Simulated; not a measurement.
## Run report: Al32H, single-point calculation (part 1 of 2)

The run: single-point calculation of Al32H (slab, 33 atoms in the cell). Method and program: DFT PBE+D3(BJ), scalar-relativistic, plane waves, PAW, PAW set soft_1, no spin polarisation.

The structure derives from a Materials Project entry.

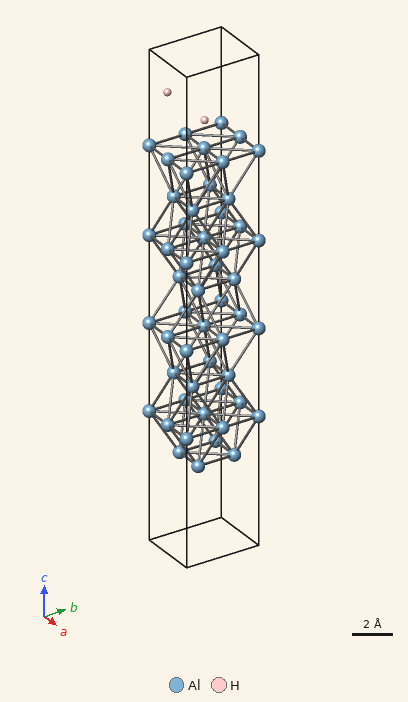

**Figure 1.** The structure (ball-and-stick view of the cell of the calculation, with the vacuum cut short, seen slightly off an axis). An atom can appear more than once, as a periodic image.

Input file:
```yaml
crystal:
  lattice:
    - [5.6288445222, 0.0, 0.0]
    - [-2.8144222611, 4.8747223502, 0.0]
    - [0.0, 0.0, 33.5549453352]
  atoms:
    - { symbol: Al, position: [0.1666666667, 0.3333333333, 0.1192074658] }
    - { symbol: Al, position: [0.1666666667, 0.8333333333, 0.1192074658] }
    - { symbol: Al, position: [0.6666666667, 0.3333333333, 0.1192074658] }
    - { symbol: Al, position: [0.6666666667, 0.8333333333, 0.1192074658] }
    - { symbol: Al, position: [0.0, 0.0, 0.1880575786] }
    - { symbol: Al, position: [0.0, 0.5, 0.1880575786] }
    - { symbol: Al, position: [0.5, 0.0, 0.1880575786] }
    - { symbol: Al, position: [0.5, 0.5, 0.1880575786] }
    - { symbol: Al, position: [0.3333333333, 0.1666666667, 0.2569076914] }
    - { symbol: Al, position: [0.3333333333, 0.6666666667, 0.2569076914] }
    - { symbol: Al, position: [0.8333333333, 0.1666666667, 0.2569076914] }
    - { symbol: Al, position: [0.8333333333, 0.6666666667, 0.2569076914] }
    - { symbol: Al, position: [0.0, 0.0, 0.3257578042] }
    - { symbol: Al, position: [0.0, 0.5, 0.3257578042] }
    - { symbol: Al, position: [0.5, 0.0, 0.3257578042] }
    - { symbol: Al, position: [0.5, 0.5, 0.3257578042] }
    - { symbol: Al, position: [0.1666666667, 0.3333333333, 0.3941383343] }
    - { symbol: Al, position: [0.1666666667, 0.8333333333, 0.3941383343] }
    - { symbol: Al, position: [0.6666666667, 0.3333333333, 0.3941383343] }
    - { symbol: Al, position: [0.6666666667, 0.8333333333, 0.3941383343] }
    - { symbol: Al, position: [0.0, 0.0, 0.4632563468] }
    - { symbol: Al, position: [0.0, 0.5, 0.4632563468] }
    - { symbol: Al, position: [0.5, 0.0, 0.4632563468] }
    - { symbol: Al, position: [0.5, 0.5, 0.4632563468] }
    - { symbol: Al, position: [0.3333333333, 0.1666666667, 0.5326957441] }
    - { symbol: Al, position: [0.3333333333, 0.6666666667, 0.5326957441] }
    - { symbol: Al, position: [0.8333333333, 0.1666666667, 0.5326957441] }
    - { symbol: Al, position: [0.8333333333, 0.6666666667, 0.5326957441] }
    - { symbol: Al, position: [0.0, 0.0, 0.6036351761] }
    - { symbol: Al, position: [0.0, 0.5, 0.6036351761] }
    - { symbol: Al, position: [0.5, 0.0, 0.6036351761] }
    - { symbol: Al, position: [0.5, 0.5, 0.6036351761] }
    - { symbol: H, position: [0.0, 0.25, 0.6781398422] }
basis:
  ecutwfc: 420
kpoints:
  mp_grid: { grid: [6, 6, 1] }
hamiltonian:
  xc: pbe
  pseudopotentials: { kind: paw, paw: { folder: soft_1 } }
  dispersion: d3bj
scf:
  occupations: { method: gaussian, width: 0.1 }
output:
  forces: true
  eigenvalues: true
  write_density: true
  write_potential: true
  elf: true
  volumetric_format: npy
efield:
  axis: 3
  dipole_correction: true
  ramp_width: 0.04
```

Machine: 2 threads of Arm Neoverse V1, 24 GiB of memory available, shared host.

Run as:
```bash
dft run input.yaml --threads 2 --pin off --max-ram 6144MiB --backend cpu --events-out ev --progress --plain --runs-dir out
```

What the program printed:
```
Engine: dft, aarch64-unknown-linux-gnu
Pseudopotentials: kind: paw
Pseudopotential: Al, paw, valence charge 3, recommended cutoff 420 eV (normal), [file]
Pseudopotential: H, paw, valence charge 1, recommended cutoff 420 eV (normal), [file]
Functional definition: PBE
  parameter kappa = 0.804
  parameter beta = 0.06672455060314922
  exchange = pbe_x(kappa = kappa, mu = beta*pi^2/3)
  correlation = pbe_c(beta = beta)
Crystal: 33 atoms, lattice volume = 920.716 Å³
Basis set: ecut = 420 eV, 18065 PW (Γ), exchange–correlation on 80×80×450 points (8 copies of the dense FFT grid, shifted against one another)
Bands: 82, of which v1, the nominal top of the filled ones, is band 49 counted from 1 (48 counted from 0)
Symmetry: 2 space group operations
Space group: Cm (ITA 8), of the structure as read, at distance tolerance 9.7e-5 Å
k-points: 13 of 36 (time reversal used)
Non-local potential: Al, projectors of the file, l = 0: 2, l = 1: 2, l = 2: 1
Non-local potential: H, projectors of the file, l = 0: 2, l = 1: 1
PAW form: soft (Blöchl's): semilocal exchange-correlation on the pseudo side does not see the compensation charge
PAW one-centre angular grid: Al, 110 points (default); XC on 64 Gauss nodes
PAW one-centre angular grid: H, 110 points (default); XC on 64 Gauss nodes
Initial wavefunctions: pseudopotential atomic-orbital guess
Functional: x = pbe(κ = 0.804, μ = 0.2195149727645171), c = pbe(β = 0.06672455060314922)
SCF iter   1: F=—  HF=-17223.974261 eV  |F-HF|=—  |Δ(HF+E_count)|=         —  Δρ=1.99e-2  dr2=4.91e1  ethr=3.10e-3  p=0.000 e·Å  D=2.83e-7 V/Å  ΔV_dip=-0.00 eV  dr2_dipole=6.99e-2  V_vac-E_F(+/−)=7.00/7.00 eV  ⟨swp⟩=7.8  Hψ=6112  notcnv=0  defer=34
efield: sawtooth ramp at fractional position 0.8787 (placed from the atoms, in the widest stretch of the axis that holds none; the zero of the levels goes with the place), width 0.0400; the density the first Hamiltonian is built on has a dipole p = 0.000 e·Å; the dipole correction subtracts the counter field D = 2.83e-7 V/Å, which shifts the + side's vacuum level by -0.00 eV against the − side's; the planar-averaged density in the ramp window peaks in size at 6.0e-7 e/Å³
preconditioner: auto → LDOS  [metal: Δε(μ)=0.027 eV  Ē_g=6.764 eV  σ=0.100 eV  W_gap=0.15  n_scr=110 (ndim 8)  ℏωp=12.1 eV  f_vac=0.349  D(μ)=14.16/eV (n_scr^D=82)  β→1.0]
SCF iter   2: F=—  HF=-17220.806072 eV  |F-HF|=—  |Δ(HF+E_count)|=    3.17e0  Δρ=6.32e-3  dr2=1.82e0  ethr=3.10e-3  p=-0.325 e·Å  D=-6.39e-2 V/Å  ΔV_dip=2.14 eV  dr2_dipole=1.42e-1  V_vac-E_F(+/−)=6.02/3.88 eV  ⟨swp⟩=3.3  Hψ=2077  notcnv=0  defer=306
SCF iter   3: F=—  HF=-17220.774728 eV  |F-HF|=—  |Δ(HF+E_count)|=   3.13e-2  Δρ=2.42e-3  dr2=2.74e-1  ethr=1.87e-3  p=-0.225 e·Å  D=-4.41e-2 V/Å  ΔV_dip=1.48 eV  dr2_dipole=2.23e-2  V_vac-E_F(+/−)=5.85/4.36 eV  ⟨swp⟩=2.4  Hψ=1359  notcnv=0  defer=306
SCF iter   4: F=—  HF=-17220.723591 eV  |F-HF|=—  |Δ(HF+E_count)|=   5.11e-2  Δρ=1.05e-3  dr2=2.25e-2  ethr=2.83e-4  p=-0.243 e·Å  D=-4.78e-2 V/Å  ΔV_dip=1.60 eV  dr2_dipole=2.34e-4  V_vac-E_F(+/−)=5.77/4.16 eV  ⟨swp⟩=2.7  Hψ=1653  notcnv=0  defer=306
SCF iter   5: F=—  HF=-17220.721767 eV  |F-HF|=—  |Δ(HF+E_count)|=   1.82e-3  Δρ=4.78e-4  dr2=7.52e-3  ethr=2.32e-5  p=-0.238 e·Å  D=-4.68e-2 V/Å  ΔV_dip=1.57 eV  dr2_dipole=1.73e-3  V_vac-E_F(+/−)=5.69/4.12 eV  ⟨swp⟩=2.8  Hψ=1653  notcnv=0  defer=306
SCF iter   6: F=—  HF=-17220.721759 eV  |F-HF|=—  |Δ(HF+E_count)|=   7.82e-6  Δρ=2.23e-4  dr2=1.86e-3  ethr=7.75e-6  p=-0.234 e·Å  D=-4.60e-2 V/Å  ΔV_dip=1.54 eV  dr2_dipole=5.78e-5  V_vac-E_F(+/−)=5.66/4.12 eV  ⟨swp⟩=1.9  Hψ=818  notcnv=0  defer=306
SCF iter   7: F=—  HF=-17220.721733 eV  |F-HF|=—  |Δ(HF+E_count)|=   2.56e-5  Δρ=5.85e-5  dr2=2.59e-4  ethr=1.92e-6  p=-0.232 e·Å  D=-4.56e-2 V/Å  ΔV_dip=1.53 eV  dr2_dipole=2.76e-4  V_vac-E_F(+/−)=5.64/4.11 eV  ⟨swp⟩=2.0  Hψ=818  notcnv=0  defer=306
SCF iter   8: F=—  HF=-17220.721742 eV  |F-HF|=—  |Δ(HF+E_count)|=   8.64e-6  Δρ=1.37e-5  dr2=1.73e-5  ethr=2.67e-7  p=-0.232 e·Å  D=-4.56e-2 V/Å  ΔV_dip=1.53 eV  dr2_dipole=1.23e-7  V_vac-E_F(+/−)=5.64/4.11 eV  ⟨swp⟩=2.1  Hψ=1134  notcnv=0  defer=306
SCF iter   9: F=—  HF=-17220.721729 eV  |F-HF|=—  |Δ(HF+E_count)|=   1.27e-5  Δρ=5.11e-6  dr2=1.62e-6  ethr=1.79e-8  p=-0.232 e·Å  D=-4.56e-2 V/Å  ΔV_dip=1.53 eV  dr2_dipole=2.62e-7  V_vac-E_F(+/−)=5.64/4.11 eV  ⟨swp⟩=2.5  Hψ=1622  notcnv=0  defer=306
SCF iter  10: F=—  HF=-17220.721729 eV  |F-HF|=—  |Δ(HF+E_count)|=   3.77e-8  Δρ=1.31e-6  dr2=1.26e-7  ethr=1.67e-9  p=-0.232 e·Å  D=-4.56e-2 V/Å  ΔV_dip=1.53 eV  dr2_dipole=7.19e-8  V_vac-E_F(+/−)=5.64/4.11 eV  ⟨swp⟩=2.3  Hψ=1359  notcnv=0  defer=306
SCF iter  11: F=-17220.721729 eV  HF=-17220.721729 eV  |F-HF|=2.48e-8  |Δ(HF+E_count)|=   3.44e-8  Δρ=5.08e-7  dr2=2.04e-8  ethr=1.03e-10  p=-0.232 e·Å  D=-4.56e-2 V/Å  ΔV_dip=1.53 eV  dr2_dipole=1.73e-8  V_vac-E_F(+/−)=5.64/4.11 eV  ⟨swp⟩=37.7  Hψ=11930  notcnv=0
SCF 1 converged in 11 iterations: F = -17220.721729 eV  dr2 = 2.04e-8
  greatest PAW one-centre occupation: 0.467 electrons in one spin orbital (limit 2), on the Al atom at site 31 (counted from 0), in its partial waves of l = 0
```

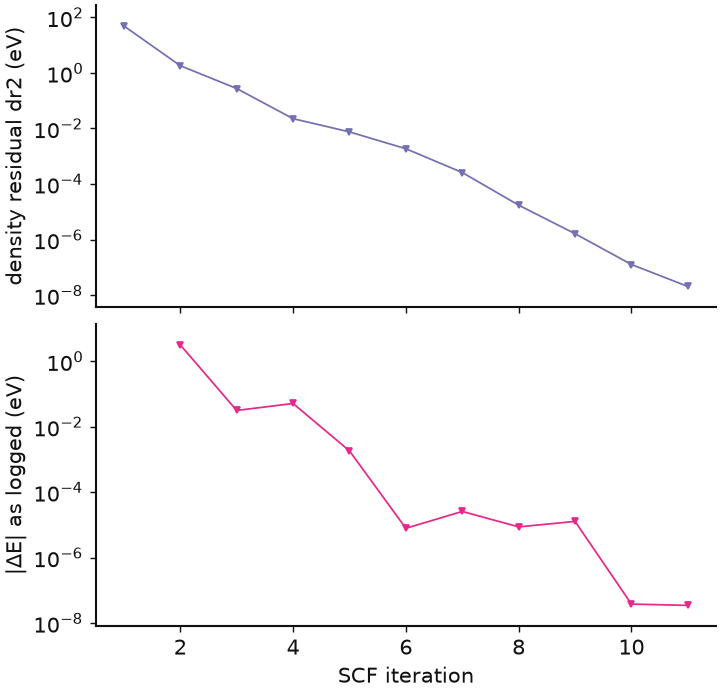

**Figure 2.** Convergence of the self-consistent field: density residual dr2 and size of the energy change against the SCF iteration. The residual falls at every step.

```
WARN: The output density's exchange-correlation potential varies sharply where the density is thin. Do not read a vacuum level from v_tot or v_xc, or from such a field of the output density. On a cell that repeats whose density bears no net charge and no dipole along the vacuum's axis use v_es (v_loc + v_h of the components); under efield.dipole_correction with no amplitude use v_es + v_field, which holds any external_charges[].barrier, or the levels of the report's work_function block, which leave it out; under a non-zero efield.amplitude the vacuum is tilted and has no level; on a cell that repeats and bears such a dipole with no correction it is tilted too, and efield.dipole_correction with no amplitude gives each side of its ramp a level where efield: is served; in a cell that repeats whose density bears a net charge (total_charge, or a fill off its count) it is curved and has none; of a slab under crystal.periodic whose density bears no net charge use v_es, which has a level on each side, short of where the two are joined; of another it falls or rises all the way out and has none; of a slab beside external_charges read slab_vacuum_level instead, which it has where they leave it neutral. The grid or the basis barely resolves most such structure, and the values can differ between equally converged runs; as a rule a tighter scf.convergence.dr2_threshold does not remove it. Where the density itself ripples (under the LDA too) a higher basis.ecutwfc lessens it. The files hold the spikes' plane waves up to the density's cutoff. Files: v_tot_of_output_density and the like, and their columns of v_z.tsv (output.write_potential); v_xc_of_output_density and the like, and their columns of v_comp_z.tsv (output.write_potential_components). Measured: with its Gaussian average of σ = 0.25 Å subtracted twice, the exchange-correlation potential is over 0.1 eV at 68 of the grid points where the equally averaged density (valence and model cores) is under 1e-3 e/Å³, and 0.161 eV at the most among them, at an averaged density of 5.5e-4 e/Å³. The input density's (outcome.potential() and, of a run that writes arrays, v_tot and v_xc) is over 0.1 eV, so measured, at 68 points of its own thin density, 0.160 eV at the most. See output.write_potential in the manual, Limitations
SCF converged after 11 iterations
Free energy (F): -17220.721729 eV
Harris-Foulkes:  -17220.721729 eV  (|F-HF|=2.48e-8)
Internal energy: -17220.672190 eV  (E = F + TS)
E sigma→0 (E₀):  -17220.696960 eV
Entropy (-TS):   -0.049540 eV (-1.501 meV/atom)
Fermi energy:    2.426241 eV
Dipole field:    D = -0.045517 V/Å  (p = -0.231597 e·Å, saw-weighted, corrected)
Work function:   Φ+ = 5.6357 eV   Φ− = 4.1084 eV
Levels:          The Fermi level and band energies are counted from a zero that moves with the ramp; work functions are not
--- Per-component energies (eV) ---
  E_band       = -180.545931
  E_kinetic    = 731.593445
  E_local      = -33287.443017  (includes V_loc(G=0)·N_el)
  E_nonlocal   = 324.560908
  E_hartree    = 16554.806747
  E_xc         = -1211.675688
  E_vxc        = -940.224561  (∫ρ·V_xc dr)
  E_paw        = -15022.605060  (= ΣΔE_a)
  E_vpaw       = -113.471626  (= ΣTr[D̂ρ^β])
  E_aug_tail   = -0.000797  (compensation charges beyond the density's cutoff)
  E_efield     = 0.005271  (sawtooth field / dipole correction)
  E_vefield    = -5.166007  (∫n·V_field dr)
  E_ewald      = 14699.936148
  E_disp       = -9.850145  (pairwise vdW)
  E_smearing   = -0.049540  (= −TS)
  E_closure    = 0.000000  (closes the sum)
  Σ components = -17220.721729   (vs F -17220.721729, Δ=0.00e0)
```

Time and hardware: the PBE+D3(BJ) single point behind this (33 atoms in its input) took 88 s on 2 threads of Arm Neoverse V1. The machine was shared, so the time is rough. The program was a development build.
